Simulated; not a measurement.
System: LaBiS₂O, space group P4/nmm (No. 129), 10 atoms in the cell.

```cif
data_structure
_symmetry_space_group_name_H-M 'P 1'
_symmetry_Int_Tables_number 1
_cell_length_a 4.0555
_cell_length_b 4.0555
_cell_length_c 14.1733
_cell_angle_alpha 90.000
_cell_angle_beta 90.000
_cell_angle_gamma 90.000
_cell_volume 233.11
loop_
_atom_site_label
_atom_site_type_symbol
_atom_site_fract_x
_atom_site_fract_y
_atom_site_fract_z
_atom_site_occupancy
Bi1 Bi 0.50000 0.00000 0.13223 1
Bi2 Bi 0.00000 0.50000 0.86777 1
La1 La 0.00000 0.50000 0.41226 1
La2 La 0.50000 0.00000 0.58774 1
S1 S 0.50000 0.00000 0.30980 1
S2 S 0.00000 0.50000 0.69020 1
S3 S 0.00000 0.50000 0.10998 1
S4 S 0.50000 0.00000 0.89002 1
O1 O 0.50000 0.50000 0.50000 1
O2 O 0.00000 0.00000 0.50000 1
```

Level of theory: PBEsol, built-in PAW, no spin polarisation, no spin-orbit coupling, 7×7×2 k mesh, 420 eV cutoff.

What will the band structure and density of states look like? The path is Γ–X–M–Γ–Z–R–A–Z|X–R|M–A.

The material is gapped. The gap along this path is 0.85 eV and direct: both edges lie at X. At R the lowest conduction band lies only 0.01 eV higher. At R the top valence band lies only 0.01 eV lower. Two bands meet at the valence-band top at X: it is doubly degenerate (spin aside). The top valence band spans 0.9 eV and the lowest conduction band 2.8 eV. The direct gaps are 3.42 eV at Γ, 4.51 eV at A and 0.85 eV at X.

Spin-orbit coupling is left out, which matters for Bi. The PAW data sets were made with another functional. Semilocal functionals put the empty 4f levels of La too low. The cell is a database's computed one.

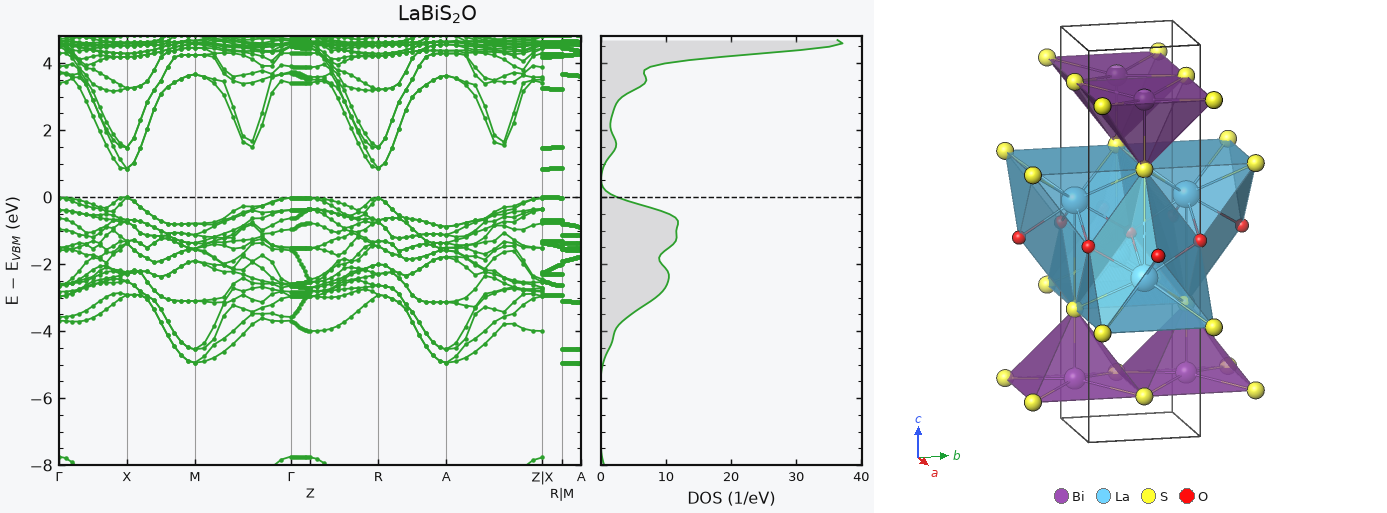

Band structure and density of states, beside the structure. Energies are counted from the top of the valence band. The DOS curve is built from the levels of the k mesh with Gaussians 0.55 eV wide, which also blur the band edges; ripples of that width can come from the mesh.

Run time: the PBEsol band structure behind this (10 atoms in its input) took 27 s of wall time on 4 threads of Arm Neoverse V2, with a peak memory of 1.1 GiB. The command was `dft run input.yaml --threads 4 --pin off --max-ram 11264MiB --backend cpu --events-out ev --progress --plain --runs-dir out`. The host was shared with other jobs. The program was a development build.
